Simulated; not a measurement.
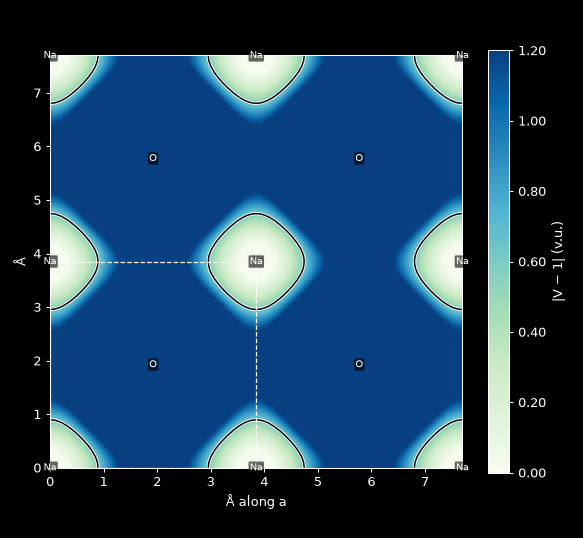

Bond-valence mismatch |V − 1| for Na+ in NaWO3 (Pm-3m) on the section z = 0.000 (parallel to a and b; the dashed line is one cell); the black line is the 0.6 v.u. contour, and values above the scale's top are cut off.

At each point the valence sum V of a Na+ ion is computed from the anions within 5 Å (s = exp((R0 − d)/b), R0 fitted to published crystal structures with b = 0.37 Å; R0: Na+–O 1.774 Å). Points too close to the other cations are excluded (2.4 Å from W). The other Na+ ions are ignored. This is an empirical screen for pathways, not an energy calculation.

Source of the atomic positions: a calculation's input that goes back to an entry of the Crystallography Open Database (an earlier step may have relaxed or displaced it).

```
Na W O
1.0
     3.85000    0.00000    0.00000
     0.00000    3.85000    0.00000
     0.00000    0.00000    3.85000
Na W O
1 1 3
Direct
  0.00000 0.00000 0.00000
  0.50000 0.50000 0.50000
  0.50000 0.50000 0.00000
  0.00000 0.50000 0.50000
  0.50000 0.00000 0.50000
```

**In the whole crystal, how are the regions below 0.6 v.u. connected (counting the regions that come within 0.6 Å of a Na site)?**

No path at this level: the regions are isolated pockets that do not connect across cells.

**At which mismatch do paths open?**

No path opens below 0.7 v.u. These are grid estimates, good to about 0.1 v.u.

**What is the valence sum at the Na sites themselves?**

0.93 v.u., against the formal 1.

Run time: the calculation behind this (5 atoms in its input) needed 53 s (wall time) on 2 threads (processor not recorded). The program was a development build.
